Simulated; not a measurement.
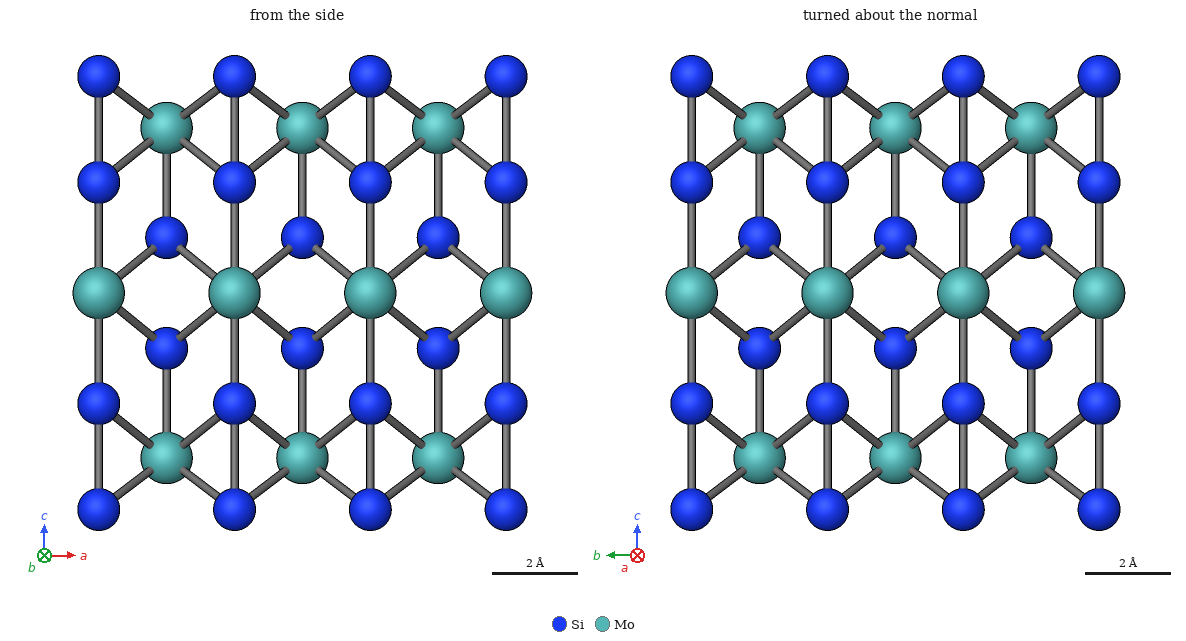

A ball-and-stick picture of a periodic slab, seen from the side and turned about the normal. The surface normal points up in side views; the vacuum is left out. 3×3 cells are drawn in the plane, with atoms at the edges repeated.

The cell holds 6 Si, 3 Mo. The slab was cut from bulk Si2Mo (I4/mmm).

### With which atoms do the two faces end?

The top face ends in Si, the bottom face in Si. The two faces are alike.

### How thick is it?

About 10 Å from the lowest to the highest atom.

### How are the atomic planes stacked?

Nine planes: Si / Mo / Si / Si / Mo / Si / Si / Mo / Si.

### Which lattice plane is parallel to the surface?

(0 0 1).

Results below were computed with DFT PBE, scalar-relativistic, plane waves, PAW; the settings were a basis cut at 420 eV, k-point mesh 11×11×1, Gaussian smearing of 0.1 eV, no spin polarisation.

### Work functions?

4.45 eV on both faces.

It goes back to a structure based on an entry of the Crystallography Open Database, from which, or from its relaxed cell, a slab was cut. The atoms were relaxed in a fixed cell with DFT PBE, scalar-relativistic, plane waves, PAW.

The PBE relaxation behind this (9 atoms in its input) took 2.5 min of wall time on one thread of Intel Xeon at 2.7 GHz, with a peak memory of 0.55 GiB. The command was `dft run input.yaml --threads 1 --pin off --max-ram 2560MiB --backend cpu --events-out ev --progress --plain --runs-dir out`. The host was shared, so the time is rough. The program was a development build.
